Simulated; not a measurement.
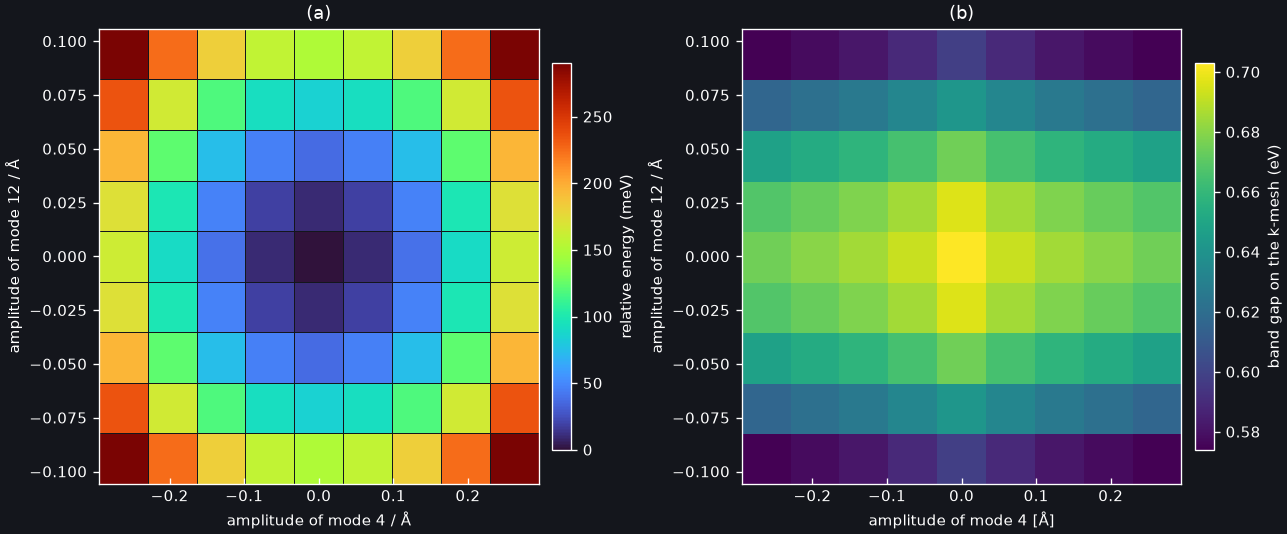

ZnO (P6_3mc, No. 186; 4 atoms in the cell). 
- The energy is mapped over two normal modes frozen in (zone-centre modes of the 4-atom cell of this scan).
- Coordinates scanned: (1) amplitude of mode 4 (88 cm⁻¹), largest displacement; (2) amplitude of mode 12 (531 cm⁻¹), largest displacement.
- Nothing is relaxed (the cell and all other modes fixed).
- Grid: 9 × 9 points; 25 points were computed and 56 follow by symmetry.
- Points are written as (first, second).
- Energies are in meV per cell, from the lowest grid point.
- The calculation used an electronic-structure code, DFT PBEsol, scalar-relativistic, plane waves, PAW. Settings: cutoff 520 eV, k-mesh 9×9×6 in the order of the run's cell vectors, gaussian smearing 0.05 eV, no spin polarisation.

Panel (a) is the energy; panel (b) is the computed band gap on the k-mesh, in eV.

The picture shows one coloured cell a grid point.

> How does the band gap on the k-mesh vary over the map, and what is it at the lowest grid point?

It runs from 0.57 eV at (−0.262 Å, −0.094 Å) to 0.70 eV at (0.000 Å, 0.000 Å). At the lowest grid point, (0.000 Å, 0.000 Å), it is 0.70 eV.

```tsv
second ↓, first →	−0.262	−0.197	−0.131	−0.066	0.000	0.066	0.131	0.197	0.262
0.094	0.57	0.58	0.58	0.59	0.60	0.59	0.58	0.58	0.57
0.070	0.62	0.62	0.63	0.63	0.64	0.63	0.63	0.62	0.62
0.047	0.65	0.65	0.66	0.67	0.68	0.67	0.66	0.65	0.65
0.024	0.67	0.67	0.68	0.69	0.70	0.69	0.68	0.67	0.67
0.000	0.68	0.68	0.69	0.69	0.70	0.69	0.69	0.68	0.68
−0.024	0.67	0.67	0.68	0.69	0.70	0.69	0.68	0.67	0.67
−0.047	0.65	0.65	0.66	0.67	0.68	0.67	0.66	0.65	0.65
−0.070	0.62	0.62	0.63	0.63	0.64	0.63	0.63	0.62	0.62
−0.094	0.57	0.58	0.58	0.59	0.60	0.59	0.58	0.58	0.57
```

PAW datasets: the set soft_1.

Cost: the run behind this (4 atoms in its input) took 6.6 min on one thread of Intel Xeon 6975P-C (Granite Rapids). Command: `dft run input.yaml --threads 1 --pin off --max-ram 2048MiB --backend cpu --events-out ev --progress --plain --runs-dir out`. The host was shared with other jobs. The program was a development build.
